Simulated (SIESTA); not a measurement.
## A series of single points on GeS

System: GeS (Pnma, 8 atoms in the cell).
Method: Kohn-Sham DFT of a periodic cell, PBEsol, PseudoDojo 0.4 standard, converted to PSML, no spin polarisation (SIESTA 5.4.2).

The 7 runs differ only in the geometry, by an even scaling of the cell at fixed fractional positions. The structure derives from an entry of the Crystallography Open Database.

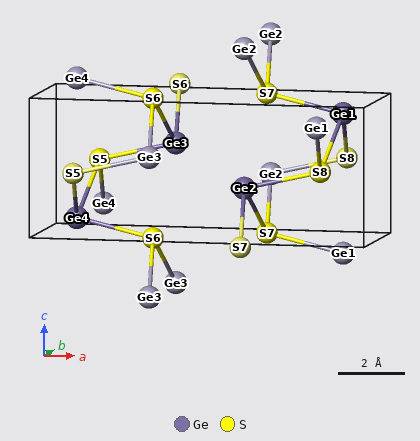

Figure 1. The structure of run 4 (ball-and-stick view of the cell of the calculation, seen slightly off an axis; neighbours outside the cell are drawn fainter; atoms are numbered from 1 in the order of the input). An atom can appear more than once, as a periodic image.

**Input of run 4**
```
SystemName                      GeS
SystemLabel                     GeS
NumberOfSpecies                 2
NumberOfAtoms                   8
%block ChemicalSpeciesLabel
  1  32 Ge
  2  16 S
%endblock ChemicalSpeciesLabel

LatticeConstant                 1.0 Ang
%block LatticeVectors
    10.4810000000     0.0000000000     0.0000000000
     0.0000000000     3.6460000000     0.0000000000
     0.0000000000     0.0000000000     4.2990000000
%endblock LatticeVectors
AtomicCoordinatesFormat         Fractional
%block AtomicCoordinatesAndAtomicSpecies
     0.8779000000     0.7500000000     0.8723000000  1  Ge
     0.6221000000     0.2500000000     0.3723000000  1  Ge
     0.3779000000     0.7500000000     0.6277000000  1  Ge
     0.1221000000     0.2500000000     0.1277000000  1  Ge
     0.1505000000     0.7500000000     0.4977000000  2  S
     0.3495000000     0.2500000000     0.9977000000  2  S
     0.6505000000     0.7500000000     0.0023000000  2  S
     0.8495000000     0.2500000000     0.5023000000  2  S
%endblock AtomicCoordinatesAndAtomicSpecies

%block kgrid.MonkhorstPack
    2   0   0  0.0
    0   5   0  0.0
    0   0   4  0.0
%endblock kgrid.MonkhorstPack
XC.Functional                   GGA
XC.Authors                      PBEsol
PAO.BasisSize                   DZP
PAO.EnergyShift                 0.003 Ry
Mesh.Cutoff                     800 Ry
OccupationFunction              FD
ElectronicTemperature           0.05 eV
MaxSCFIterations                120
SCF.MustConverge                false
SCF.Mixer.Method                Pulay
SCF.Mixer.Weight                0.25
SCF.Mixer.History               8
SCF.DM.Tolerance                5.0e-05
SCF.H.Tolerance                 1.0e-03 eV
WriteForces                     true
Charge.Mulliken                 end
%block PAO.Basis
  Ge 4
  n=4 0 2
    5.960 0.000
  n=4 1 2
    8.130 0.000
  n=3 2 2
    3.189 0.000
  n=4 2 1
    8.130
%endblock PAO.Basis
```

Command:
```bash
siesta GeS.fdf > GeS.out 2>&1
```

Run 3 differs from it as follows:
```diff
-    10.4810000000     0.0000000000     0.0000000000
-     0.0000000000     3.6460000000     0.0000000000
-     0.0000000000     0.0000000000     4.2990000000
+    10.4106555986     0.0000000000     0.0000000000
+     0.0000000000     3.6215294640     0.0000000000
+     0.0000000000     0.0000000000     4.2701467816
```

**Results, with one run withheld**

| run | volume per atom (Å³) | free energy per atom, from the lowest run given (meV) | pressure (GPa) | gap on the mesh (eV) |
| --- | --- | --- | --- | --- |
| 1 | 19.303 | 22.91 | 5.52 | 0.82 |
| 2 | 19.714 | 11.14 | 3.74 | 0.87 |
| 3 | 20.124 | ? | ? | ? |
| 4 | 20.535 | 0.07 | 0.69 | 0.97 |
| 5 | 20.946 | 0.00 | −0.61 | 1.01 |
| 6 | 21.357 | 3.16 | −1.81 | 1.05 |
| 7 | 21.767 | 9.22 | −2.89 | 1.09 |

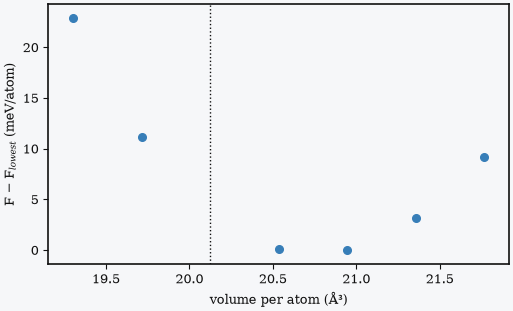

Figure 2. Free energy per atom of the runs given; the dotted line marks run 3.

What should run 3 give?

A cubic polynomial in V^(−2/3) (the Birch–Murnaghan form), fitted to the 6 runs given, misses them by under 0.01 meV per atom. With x = V^(−2/3) − 0.13319 Å⁻², it reads F = −0.080901 + 819.22 x + 5.4919e+05 x² − 4.2558e+05 x³ (meV per atom). At run 3 it gives 3.67 meV per atom, and the run itself gives 3.66. The slope of the fit gives a pressure −dF/dV of 2.14 GPa there, and the run prints 2.14 GPa. The fit has its minimum at 20.747 Å³ per atom, where V d²F/dV² gives 66.2 GPa. Cell shape and fractional positions are held, so this is the stiffness under even scaling; the relaxed bulk modulus wasn't computed and can be far lower in a crystal of layers, chains or molecules like this one. The gap on the mesh goes, without turning, from 0.82 eV in run 1 to 1.09 eV in run 7; run 3 has 0.92 eV. These are gaps of this functional on this mesh, which can miss the band edges; they aren't the measured gap.

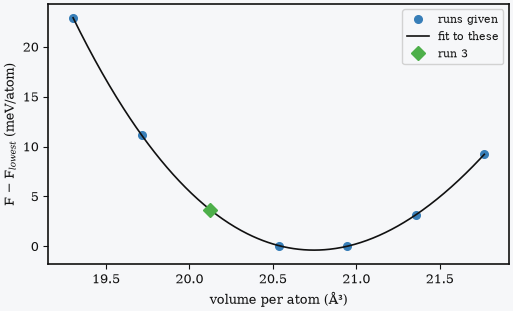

Figure 3. The fit and the withheld run.

**Some lines of the output (run 3)**
```
[...]
outcell: Cell volume (Ang**3)        :    160.9952
stepf: Fermi-Dirac step function
siesta: Etot    =    -10907.511271
siesta: FreeEng =    -10907.511271
        iscf     Eharris(eV)        E_KS(eV)     FreeEng(eV)     dDmax    Ef(eV) dHmax(eV)
siesta: E_KS(eV) =           -10908.3835
siesta: E_KS - E_eggbox =    -10908.3835
siesta: Etot    =    -10908.383452
siesta: FreeEng =    -10908.383458
siesta:         Fermi =      -4.479882
siesta: Cell volume =        160.995192 Ang**3
    Orbital volume contribution        =           7.110548 eV
```

Notes: Points of doubt noted for this run: mulliken charges mean little with such far-reaching orbitals. With a small basis of atomic orbitals these values can differ much from converged plane-wave results.

Run times: 7 timed runs behind this (PBEsol single point; inputs of 8 atoms) needed 2.9 to 3.2 min of wall time each (median 3 min), on one thread of Arm Neoverse V1. Launch command of the longest: `siesta < GeS.fdf > GeS.out 2>&1`. The hosts were shared with other jobs, which can slow a run.
